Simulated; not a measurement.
Single-point calculation of Mo₃Se₄ (part 2 of 2)

Continued. System: Mo₃Se₄ (R-3, 14 atoms in the cell). Method: DFT r2SCAN, scalar-relativistic, plane waves, PAW, spin-polarised; cutoff 500 eV, 3×3×3 k-mesh, Gaussian smearing of 0.1 eV, collinear spins. The structure derives from an entry of the Crystallography Open Database.

Geometry of the input (Å; fractional positions):
```
4.7725  2.7554  3.7367
-4.7725  2.7554  3.7367
0.0000  -5.5108  3.7367
Mo 0.2230  0.4129  0.5461
Mo 0.5461  0.2230  0.4129
Mo 0.4129  0.5461  0.2230
Mo 0.7770  0.5871  0.4539
Mo 0.4539  0.7770  0.5871
Mo 0.5871  0.4539  0.7770
Se 0.3792  0.1274  0.7447
Se 0.7447  0.3792  0.1274
Se 0.1274  0.7447  0.3792
Se 0.6208  0.8726  0.2553
Se 0.2553  0.6208  0.8726
Se 0.8726  0.2553  0.6208
Se 0.2137  0.2137  0.2137
Se 0.7863  0.7863  0.7863
```

**Output, continued**
```
Harris-Foulkes:  -73638.955869 eV  (|F-HF|=1.74e-8)
Internal energy: -73638.908291 eV  (E = F + TS)
E sigma→0 (E₀):  -73638.932080 eV
Entropy (-TS):   -0.047578 eV (-3.398 meV/atom)
Fermi energy:    11.712590 eV
--- Per-component energies (eV) ---
  E_band       = -3869.221845
  E_kinetic    = 3601.432725
  E_local      = -28362.097136  (includes V_loc(G=0)·N_el)
  E_nonlocal   = -3900.355699
  E_hartree    = 13127.262159
  E_xc         = -1860.316096
  E_vxc        = -2387.008384  (∫ρ·V_xc dr)
  E_paw        = -34707.919411  (= ΣΔE_a)
  E_vpaw       = 781.190455  (= ΣTr[D̂ρ^β])
  E_aug_tail   = -0.001626  (compensation charges beyond the density's cutoff)
  E_vtau       = 143.097732  (kinetic-family band-sum trace: ∫τ·v_τ [+ j·A + Jᵃ·Aᵃ] dr)
  E_ewald      = -21521.467822
  E_core_change = -15.445384  (= ΣΔE_core)
  E_smearing   = -0.047578  (= −TS)
  E_closure    = 0.000000  (closes the sum)
  Σ components = -73638.955869   (vs F -73638.955869, Δ=0.00e0)
--- Forces (eV/Å), atoms counted from 1 ---
  atom   1  Mo     0.13349342     0.25041851     0.09788179
  atom   2  Mo    -0.28361550    -0.00960056     0.09788179
  atom   3  Mo     0.15012208    -0.24081795     0.09788179
  atom   4  Mo    -0.13349342    -0.25041851    -0.09788179
  atom   5  Mo     0.28361550     0.00960056    -0.09788179
  atom   6  Mo    -0.15012208     0.24081795    -0.09788179
  atom   7  Se     0.07169184     0.01634267     0.09288260
  atom   8  Se    -0.04999909     0.05391562     0.09288260
  atom   9  Se    -0.02169275    -0.07025829     0.09288260
  atom  10  Se    -0.07169184    -0.01634267    -0.09288260
  atom  11  Se     0.04999909    -0.05391562    -0.09288260
  atom  12  Se     0.02169275     0.07025829    -0.09288260
  atom  13  Se     0.00000000     0.00000000     0.09727634
  atom  14  Se    -0.00000000    -0.00000000    -0.09727634
  max |Σ_I F_I| component: 5.55e-17 eV/Å
--- Stress (GPa, compression-positive) ---
        0.991851       0.000001      -0.000000
       -0.000001       0.991851      -0.000000
       -0.000000      -0.000000       0.679723
  P = ⅓ Tr σ = 0.8878 GPa (8.878 kbar)
--- Band table (eV; the first three rows and the last of 12) ---
  k-point 0 ↑: bands = ["-51.1005", "-51.0109", "-50.9594", "-50.9594", "-50.9257", "-50.9257", "-36.9276", "-36.9275", "-36.9275", "-36.9271", "-36.9266", "-36.9266", "-36.9246", "-36.9244", "-36.9244", "-36.9243", "-36.9243", "-36.9241", "-36.8961", "-36.8960", "-36.8960", "-36.8958", "-36.8958", "-36.8957", "-36.8680", "-36.8677", "-36.8677", "-36.8674", "-36.8674", "-36.8674", "-36.8637", "-36.8632", "-36.8632", "-36.8632", "-36.8631", "-36.8631", "-36.4086", "-36.4086", "-36.4086", "-36.4086", "-36.4030", "-36.4030", "-36.4030", "-36.4030", "-36.4009", "-36.4009", "-24.8939", "-24.7602", "-24.7035", "-24.7035", "-24.6904", "-24.6824", "-24.6824", "-24.3775", "-24.3775", "-24.2791", "-24.1937", "-24.1937", "-24.1820", "-24.1644", "-24.0276", "-24.0276", "-24.0065", "-24.0065", "-3.0885", "-1.9758", "-1.9758", "-1.7947", "-1.6894", "-1.6894", "-1.4230", "-1.0765", "5.8021", "5.8021", "6.3522", "6.3581", "6.3581", "6.6520", "7.1435", "7.1806", "7.2738", "7.2738", "7.7406", "7.7406", "7.8307", "8.0831", "8.0831", "8.3355", "8.3589", "8.3589", "8.8731", "9.1335", "9.7153", "9.7153", "9.7975", "9.7975", "10.0044", "10.0773", "10.0773", "10.6761", "10.6761", "10.7694", "10.9800", "11.5400", "11.6155", "11.6155", "12.3422", "12.3422", "13.4004", "13.5054", "13.5054", "13.8709", "13.8709", "14.2114", "14.2484", "14.5929", "14.5929", "14.6899", "14.6899", "15.2975", "15.4125", "15.7237", "15.7237", "15.7900", "15.7900", "16.9987", "17.1372", "18.1402", "18.4314", "18.4314", "18.5945"]
  k-point 1 ↑: bands = ["-51.0988", "-51.0128", "-50.9629", "-50.9594", "-50.9257", "-50.9220", "-36.9279", "-36.9275", "-36.9274", "-36.9269", "-36.9267", "-36.9266", "-36.9246", "-36.9245", "-36.9245", "-36.9243", "-36.9242", "-36.9241", "-36.8962", "-36.8961", "-36.8960", "-36.8958", "-36.8957", "-36.8956", "-36.8680", "-36.8678", "-36.8677", "-36.8675", "-36.8674", "-36.8674", "-36.8636", "-36.8634", "-36.8632", "-36.8632", "-36.8631", "-36.8630", "-36.4086", "-36.4086", "-36.4086", "-36.4086", "-36.4030", "-36.4030", "-36.4030", "-36.4030", "-36.4009", "-36.4009", "-24.8862", "-24.7660", "-24.7063", "-24.7048", "-24.6937", "-24.6795", "-24.6750", "-24.3849", "-24.3745", "-24.2846", "-24.1969", "-24.1954", "-24.1863", "-24.1501", "-24.0315", "-24.0292", "-24.0044", "-24.0036", "-2.8762", "-2.2511", "-1.9072", "-1.8491", "-1.7414", "-1.6868", "-1.3273", "-1.1421", "5.8224", "5.9752", "6.2178", "6.3112", "6.4297", "6.7727", "6.8681", "7.0066", "7.2377", "7.5067", "7.6438", "7.8361", "8.0752", "8.1131", "8.2647", "8.3241", "8.5555", "8.6905", "8.7874", "9.1966", "9.4295", "9.4786", "9.7213", "9.8919", "9.9691", "10.0279", "10.2753", "10.4438", "10.6316", "10.7451", "10.9909", "11.4023", "11.5771", "11.6981", "12.0456", "12.1117", "13.2963", "13.4857", "13.6451", "14.0316", "14.1096", "14.2060", "14.2961", "14.4675", "14.6103", "14.6859", "14.8074", "15.1010", "15.3092", "15.4590", "15.5927", "15.7954", "15.8691", "16.8787", "17.6564", "17.8895", "18.3205", "18.6664", "18.9576"]
  k-point 2 ↑: bands = ["-51.0970", "-51.0145", "-50.9650", "-50.9611", "-50.9239", "-50.9202", "-36.9281", "-36.9275", "-36.9272", "-36.9268", "-36.9267", "-36.9266", "-36.9246", "-36.9245", "-36.9245", "-36.9243", "-36.9242", "-36.9241", "-36.8963", "-36.8962", "-36.8960", "-36.8958", "-36.8956", "-36.8955", "-36.8679", "-36.8678", "-36.8677", "-36.8675", "-36.8674", "-36.8674", "-36.8635", "-36.8634", "-36.8634", "-36.8631", "-36.8631", "-36.8630", "-36.4086", "-36.4086", "-36.4086", "-36.4086", "-36.4030", "-36.4030", "-36.4030", "-36.4030", "-36.4009", "-36.4009", "-24.8771", "-24.7682", "-24.7177", "-24.6990", "-24.6930", "-24.6812", "-24.6717", "-24.3860", "-24.3770", "-24.2923", "-24.2052", "-24.1934", "-24.1799", "-24.1398", "-24.0438", "-24.0215", "-24.0102", "-23.9962", "-2.6718", "-2.2168", "-2.0353", "-1.9035", "-1.8134", "-1.6966", "-1.3535", "-1.1698", "5.9203", "6.0789", "6.1365", "6.3143", "6.6215", "6.6460", "6.9817", "7.0497", "7.2773", "7.3548", "7.5841", "7.7917", "7.9767", "8.0732", "8.4202", "8.5212", "8.6478", "8.8602", "8.9521", "9.0698", "9.2888", "9.3439", "9.6439", "9.9243", "9.9855", "10.1729", "10.2516", "10.4286", "10.6478", "10.7463", "10.8957", "11.1450", "11.5017", "11.6284", "12.0111", "12.0585", "13.2784", "13.4722", "13.7342", "13.9056", "14.0963", "14.1740", "14.3802", "14.4530", "14.5426", "14.6383", "14.8000", "15.1232", "15.2952", "15.4209", "15.6069", "15.7145", "16.1504", "16.5203", "17.7730", "17.8949", "18.4235", "18.5531", "19.2760"]
  k-point 5 ↓: bands = ["-51.0952", "-51.0163", "-50.9649", "-50.9647", "-50.9203", "-50.9202", "-36.9283", "-36.9273", "-36.9271", "-36.9269", "-36.9267", "-36.9266", "-36.9246", "-36.9246", "-36.9243", "-36.9243", "-36.9242", "-36.9241", "-36.8963", "-36.8961", "-36.8961", "-36.8957", "-36.8957", "-36.8954", "-36.8679", "-36.8677", "-36.8677", "-36.8675", "-36.8675", "-36.8674", "-36.8635", "-36.8634", "-36.8633", "-36.8633", "-36.8631", "-36.8629", "-36.4086", "-36.4086", "-36.4086", "-36.4086", "-36.4030", "-36.4030", "-36.4030", "-36.4030", "-36.4009", "-36.4009", "-24.8668", "-24.7714", "-24.7141", "-24.7045", "-24.6972", "-24.6786", "-24.6722", "-24.3825", "-24.3820", "-24.3042", "-24.2099", "-24.1810", "-24.1770", "-24.1368", "-24.0427", "-24.0341", "-24.0014", "-23.9962", "-2.4911", "-2.1111", "-2.0646", "-1.9700", "-1.8582", "-1.7923", "-1.3469", "-1.3060", "5.9794", "6.1133", "6.2187", "6.4341", "6.5169", "6.6710", "6.7668", "7.1066", "7.1303", "7.3589", "7.5134", "7.9472", "8.1049", "8.2267", "8.3941", "8.5995", "8.7865", "8.9521", "9.0182", "9.2735", "9.3184", "9.4942", "9.6721", "9.7466", "9.9202", "10.0246", "10.2369", "10.4607", "10.5970", "10.6552", "10.8478", "11.0502", "11.4357", "11.6148", "11.6746", "11.8436", "13.5154", "13.5284", "13.7251", "13.9671", "14.0356", "14.1332", "14.2369", "14.3839", "14.6116", "14.7270", "14.8237", "14.8882", "14.9644", "15.2371", "15.3858", "16.0408", "16.1747", "16.4551", "17.6676", "18.1548", "18.6773", "18.8870", "19.2165"]
--- Löwdin populations: 14 sites ---
  site symbol       q [e]    m [muB]
     0     Mo     13.7031     0.0000
     1     Mo     13.7031     0.0000
     2     Mo     13.7031     0.0000
     3     Mo     13.7031     0.0000
     4     Mo     13.7031     0.0000
     5     Mo     13.7031     0.0000
     6     Se     16.1066     0.0000
     7     Se     16.1066     0.0000
     8     Se     16.1066     0.0000
     9     Se     16.1066     0.0000
    10     Se     16.1066     0.0000
    11     Se     16.1066     0.0000
    12     Se     16.1650     0.0000
    13     Se     16.1650     0.0000
  spilling = 0.003828 (of n_electrons = 212.000000)
```

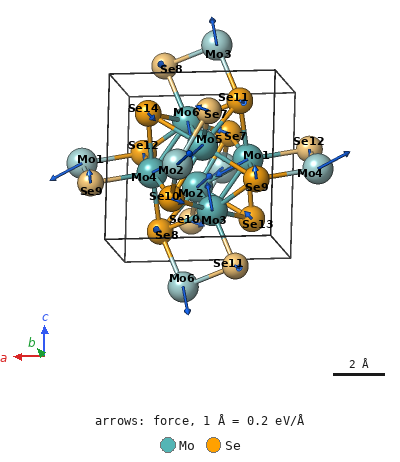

*Forces on the atoms as blue arrows (ball-and-stick view of the cell of the calculation, seen at an oblique angle; neighbours outside the cell are drawn fainter; atoms are numbered from 1 in the order of the input).*

The largest act on all 6 Mo atoms (0.30 eV/Å); Se7, Se8, Se9, Se10, Se11, Se12 (0.12 eV/Å); Se13, Se14 (0.10 eV/Å). The geometry is not a stationary point of this energy.

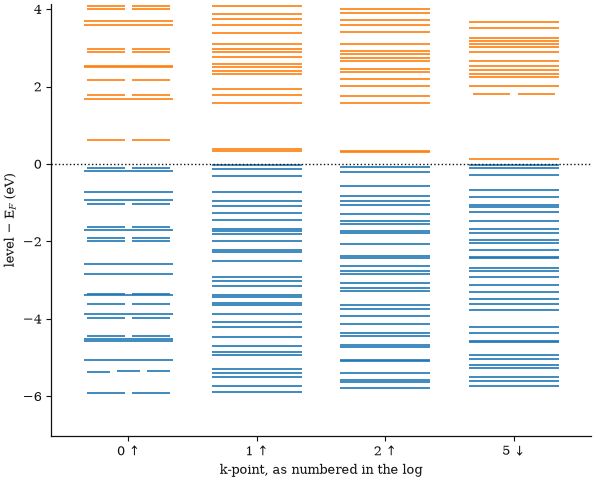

*Kohn–Sham levels near the Fermi level (dotted) at the few k-points that the log prints; levels within 0.02 eV of each other stand side by side.*

The system is metallic on the full mesh.

**Summary**

- outcome: converged
- space group (tolerance 0.01 Å): R-3 (148)
- electrons treated: 212
- free energy: −73638.9559 eV
- Fermi energy: 11.713 eV
- gap on the k-point mesh: none (metallic)
- net moment of the cell: 0.00 μB
- integrated absolute moment: 0.00 μB
- pressure: 0.89 GPa
- largest force (length of the vector): 0.300 eV/Å
- wall time: 63 s (CPU time 3.8 min)
- peak memory: 2 GiB

**Notes**

The electronic state found may not be the lowest one. The program warns: starting moments were lost or changed; no lower state was ruled out.

Hardware used: 4 threads of Intel Xeon Platinum 8259CL (Skylake/Cascade Lake). The host was shared, and the program was a development build.
